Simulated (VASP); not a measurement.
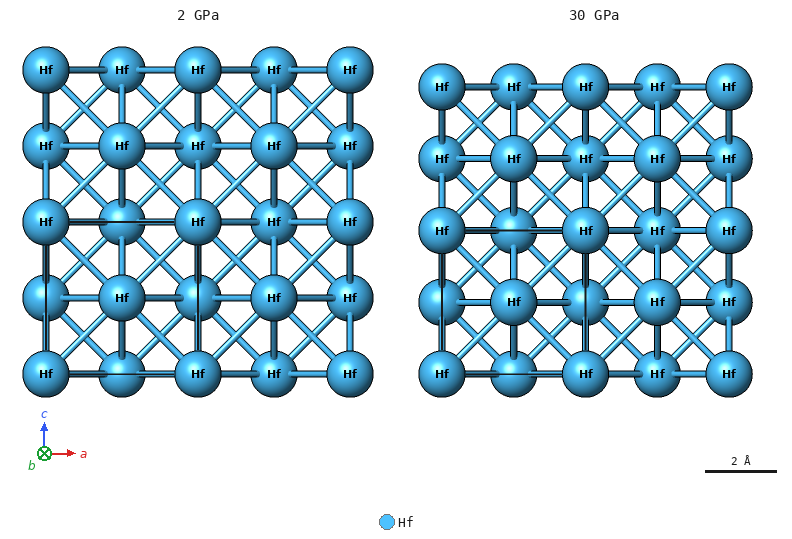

Crystalline Hf (set up in Fm-3m), relaxed (cell and atoms) at several target pressures. The picture shows the first and the last member. The picture is a ball-and-stick view of the conventional cell (4 times the calculation's cell), repeated 2 × 1 × 2 with one cell outlined, seen along the b axis. Lengths and directions refer to the drawn axes.

Computed with VASP 6.6.1: LDA, VASP PAW LDA potentials, recommended. Set-up: plane-wave cutoff 600 eV; k-point mesh 10 × 10 × 10; occupations fermi-dirac; smearing width 0.05 eV; no spin polarisation.

```csv
pressure (GPa),volume (Å³/atom),a (Å)
2,20.444,4.341
5,19.987,4.308
10,19.284,4.257
20,?,?
30,17.216,4.099
```

One row is withheld. What does the calculation give there?

A parabola through three neighbouring rows (5, 10, 30) gives, with Lagrange weights, (−0.8000)(19.987) + (1.5000)(19.284) + (0.3000)(17.216) = 18.101 Å³/atom. The calculation gives 18.131 Å³/atom (a = 4.170 Å). The estimate is 0.030 Å³/atom too low. From the first member to the last: Hf–Hf 3.069 → 2.898 Å.

The whole series:

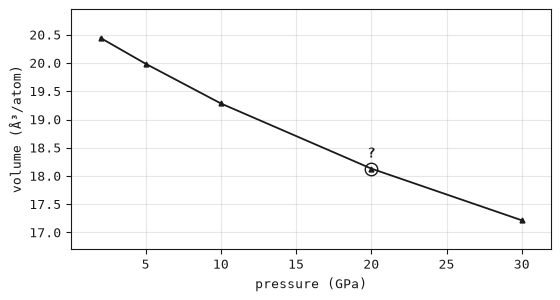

Timing: 5 timed runs behind this (LDA cell relaxation) needed 83 s to 2.1 min of wall time each (median 1.7 min), on one MPI rank of AMD EPYC 7R43 (Zen 3). Launch command: `mpirun -np 1 vasp_std > vasp.out`. The hosts were shared with other jobs.
